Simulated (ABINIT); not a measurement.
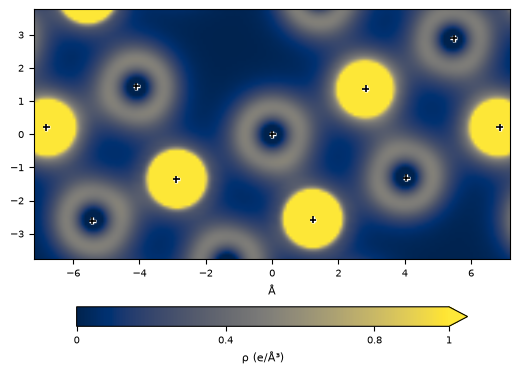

The valence charge density (pseudo) on a plane through atoms (crosses mark nuclei in the plane).

These are results of Kohn-Sham DFT of a periodic cell, LDA, JTH PAW LDA v2.0 (ABINIT 10.8.3), not measurements.

Candidates:
A. MoS2, a = 3.16 Å, b = 3.16 Å, c = 18.45 Å, α = 90.00°, β = 90.00°, γ = 120.00°. Space group R3m; computed pressure about −2 GPa in this cell.
B. Ge2Sb2Te5, a = 13.68 Å, b = 6.13 Å, c = 9.67 Å, α = 90.00°, β = 134.93°, γ = 90.00°. Space group Cm; a structure from a database of computed crystals, not necessarily the ambient phase; not relaxed (largest force 0.3 eV/Å); computed pressure about −3 GPa in this cell.

Which candidate gave the map?

Answer. Candidate B: Ge2Sb2Te5 on the (010) plane of the conventional cell, which holds Te, Sb and Ge. Ge–Te (2.82 Å): ρ at the midpoint is about 0.34 e/Å³. Sb–Te (2.95 Å): ρ is about 0.33 e/Å³ halfway.

Timing: of two timed runs behind this (LDA band structure; inputs of 3 to 9 atoms), the shorter took 4.6 min of wall time and the longer 16 min, on one thread of Arm Neoverse V1 or Arm Neoverse V2. Launch command: `abinit run.abi > log 2>&1`. The hosts were shared, so the times are rough.
